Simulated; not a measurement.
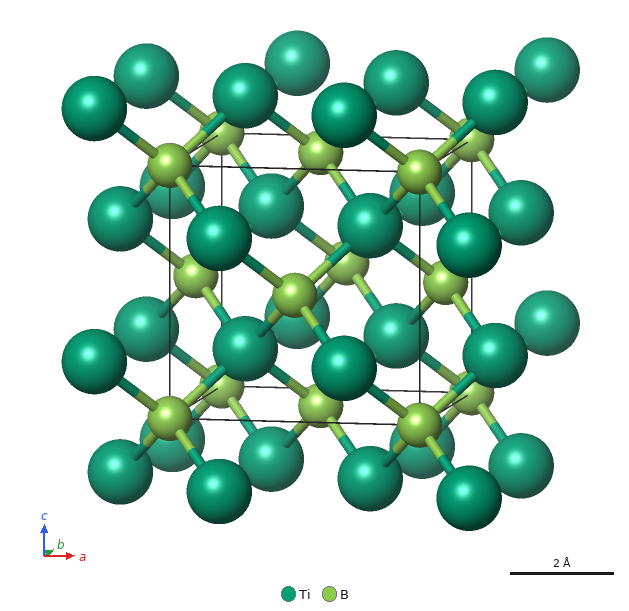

Ball-and-stick drawing of the structure, looking slightly off an axis. One conventional unit cell is framed, with atoms on its boundary repeated. Neighbours across the faces are drawn wherever a bond reaches them. Cell: a = 4.96 Å, b = 4.96 Å, c = 4.96 Å, α = 90.00°, β = 90.00°, γ = 90.00°.

The initial geometry was a structure as deposited in the Crystallography Open Database. Earlier steps of the study may have refined or changed the cell and positions. The program was used for an electronic-structure calculation on it.

### What can be read from this drawing?

The formula is TiB. Symmetry: F-43m (No. 216), face-centred cubic lattice. This arrangement goes by the name zinc blende (sphalerite type). There are 8 atoms in the cell: 4 Ti, 4 B. Ti is coordinated by four B in a tetrahedral arrangement at about 2.1 Å. About every B there are four Ti in a tetrahedral arrangement at about 2.1 Å. Some metal-metal contacts may not be counted. The bonds build a three-dimensional framework.

Method: DFT PBEsol, scalar-relativistic, plane waves, PAW; a basis cut at 420 eV, k-points about 0.16 Å⁻¹ apart, Gaussian smearing of 0.1 eV, no spin polarisation.

### Is the electronic structure metallic or gapped?

No gap: in this calculation bands cross the Fermi level.

### Predict the Bader charges.

Ti +1.27 e; B -1.27 e.

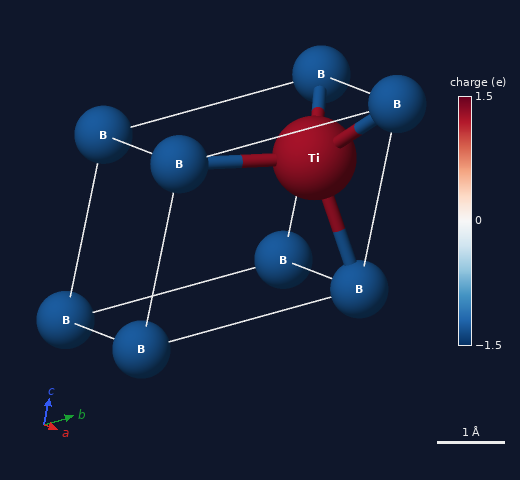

The atoms coloured by those charges. The run's cell of 2 atoms is drawn, so axes and origin can differ from the first picture.

### Is the structure in equilibrium?

No. All forces vanish to within 0.01 eV/Å. The pressure is -3.3 GPa, so the cell would contract.

The PBEsol single point behind this (2 atoms in its input) needed 35 s (wall time) on one thread (processor not recorded). The command was `dft run input.yaml --threads 1 --pin off --max-ram 2560MiB --backend cpu --events-out ev --progress --plain --runs-dir out`. The program was a development build.
